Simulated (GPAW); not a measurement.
System: GaAs, space group Imm2 (No. 44).

Structure:
```xyz
2
Lattice="-2.4781 2.6317 1.4848 2.4781 -2.6317 1.4848 2.4781 2.6317 -1.4848" Properties=species:S:1:pos:R:3 pbc="T T T"
As    0.0000    0.0000    2.8284
Ga    0.0000    2.6317    0.3031
```

Method: PAW DFT in plane waves, on a grid or in atomic orbitals, no spin polarisation; energies at scaled volumes of the given cell, shape and fractions fixed, counted from the fit's minimum, third-order Birch-Murnaghan fit (GPAW 26.7.0). Level: PBEsol.

| setting | value |
| --- | --- |
| k mesh | 8×8×8 |
| occupations | Fermi–Dirac |
| smearing width | 0.05 eV |
| potentials | PAW data sets made by gpaw setup for the functional |
| wave cutoff | 600 eV |
| program settings | basis pw |

What does the calculation give for the energy and pressure against volume? The volume takes the values 18.20, 18.59, 18.98, 19.37, 19.75, 20.14, 20.53 Å³/atom.

A third-order Birch–Murnaghan fit gives V0 = 18.41 Å³/atom, B0 = 82.1 GPa and B′ = 4.8. The energy is 0.62 meV/atom at volume 18.20 Å³/atom and 50.55 meV/atom at 20.53 Å³/atom; the lowest computed point is at volume 18.59 Å³/atom (0.44 meV/atom). The pressure falls from 0.95 GPa at volume 18.20 Å³/atom to −6.90 GPa at 20.53 Å³/atom, and changes sign near 18.42 Å³/atom.

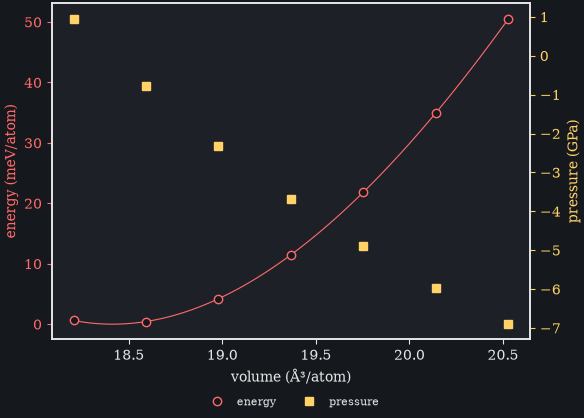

Note: the atomic fractions, and in a volume scan the shape, are frozen while scaling, which makes layered, chain and framework solids too stiff.

Timing: the PBEsol equation of state behind this (2 atoms in its input) took 94 s of wall time on one thread of Intel Xeon 6975P-C (Granite Rapids). The host was shared with other jobs, which can slow a run.
